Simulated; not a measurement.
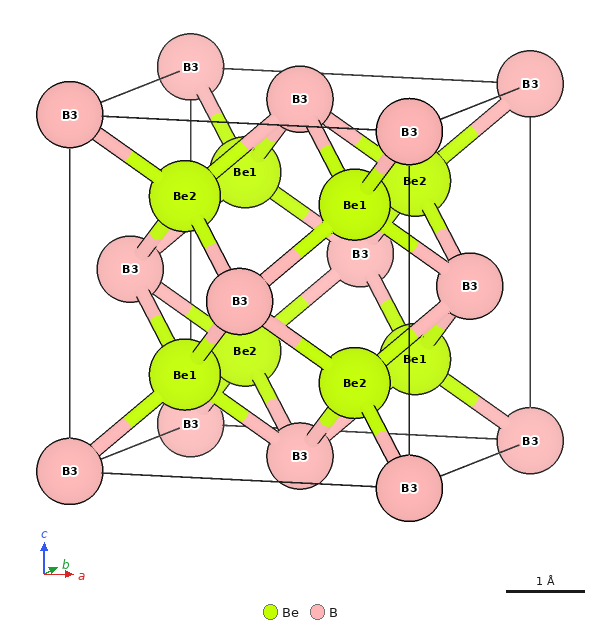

This is a crystal of Be₂B (set up in Fm-3m). A ball-and-stick model of the conventional cell (4 times the calculation's cell), seen slightly off an axis. Lengths and directions refer to the drawn axes.

Computed with DFT, PBEsol, PAW with the program's default frozen-core files, scalar-relativistic. (plane-wave cutoff 420 eV; k-point mesh 12 × 12 × 12; occupations fermi dirac; smearing width 0.03 eV; no spin polarisation)

The variant: The cell is strained by 0.0 % along c and −1.0 % across it (volume −2.0 %), the atoms keeping their fractional coordinates. No relaxation follows.

**What does the calculation give for the changed structure?**

Among the bonded contacts that change: B–Be 2.022 → 2.009 Å. The space group (tolerance 0.01 Å) goes from Fm-3m (No. 225) to I4/mmm (No. 139). The energy falls by 8.8 meV per atom. The pressure goes from −9.9 to −7.5 GPa. The principal stresses (compression positive) are −9.0 GPa along c and −6.8 GPa across it. All forces vanish by symmetry.

Of two timed runs behind this (inputs of 3 atoms), the shorter took 2.9 s of wall time and the longer 24 s, on one thread of Arm Neoverse V1 or Arm Neoverse V2. The hosts were shared with other jobs. The program was a development build.
